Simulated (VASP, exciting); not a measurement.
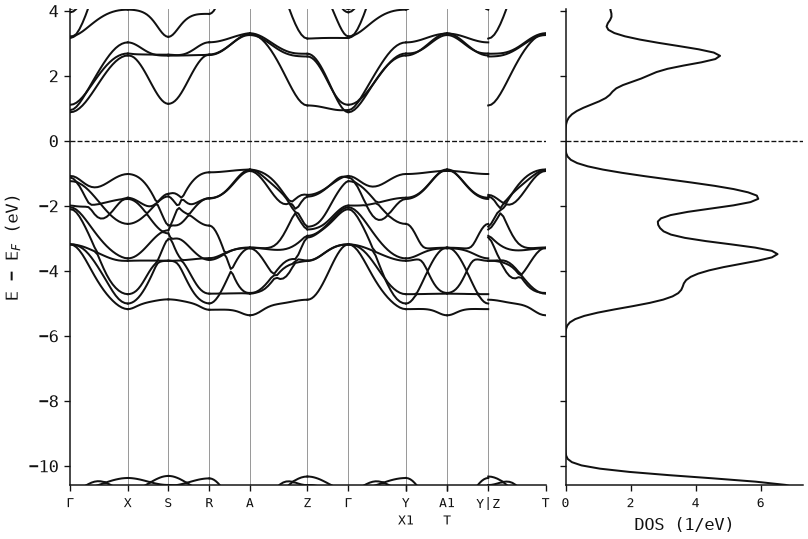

Band structure and density of states. Energies are counted from the Fermi level, put mid-gap where there is a gap. The DOS curve is built from the levels of the k mesh with Gaussians 0.55 eV wide, which also blur the band edges; ripples of that width can come from the mesh.

Which system does the plot belong to?
A. zincblende GaN, space group F-43m (No. 216), 2 atoms in the primitive cell (cubic a = 4.494 Å); r2SCAN
B. bcc Ag, space group Im-3m, 1 atom in the primitive cell (cubic a = 3.311 Å); PBEsol
C. BaTiO₃, space group Amm2 (No. 38), 5 atoms in the primitive cell (a = 3.99 Å, b = 4.02 Å, c = 4.02 Å, α = 89.83°, β = 90.00°, γ = 90.00°); LDA
D. Bi, space group R-3m, 2 atoms in the primitive cell (a = 4.535 Å, c = 11.814 Å (hexagonal axes)); LDA-vBH+SOC

Answer. C. The material is gapped. The gap along this path is 1.76 eV and indirect, from the valence-band top at A to the conduction-band bottom at Γ; the smallest direct gap is 1.96 eV, at Γ. At R the top valence band lies only 0.09 eV lower. The top valence level at A is a single band, not degenerate (spin aside). The next level lies only 0.01 eV lower. The top valence band spans 1.0 eV and the lowest conduction band 2.4 eV.

Computed with VASP 6.6.1: LDA, VASP PAW LDA potentials, release 64 (Ba_sv, Ti_sv, O), no spin polarisation, no spin-orbit coupling, 8×8×8 k mesh, 520 eV cutoff, Gaussian smearing of 0.02 eV.

LDA, GGA and most meta-GGA functionals understate gaps. The cell is at −7 GPa in this functional. In reduced coordinates of the cell that was run, X is (0, 0.499, −0.499), S is (0, 0, −0.5), R is (−0.5, 0, −0.5), A is (−0.5, 0.499, −0.499), Z is (−0.5, 0, 0), Y is (0, −0.5, −0.5), X1 is (0, −0.499, −0.501), A1 is (−0.5, −0.499, −0.501) and T is (−0.5, −0.5, −0.5).
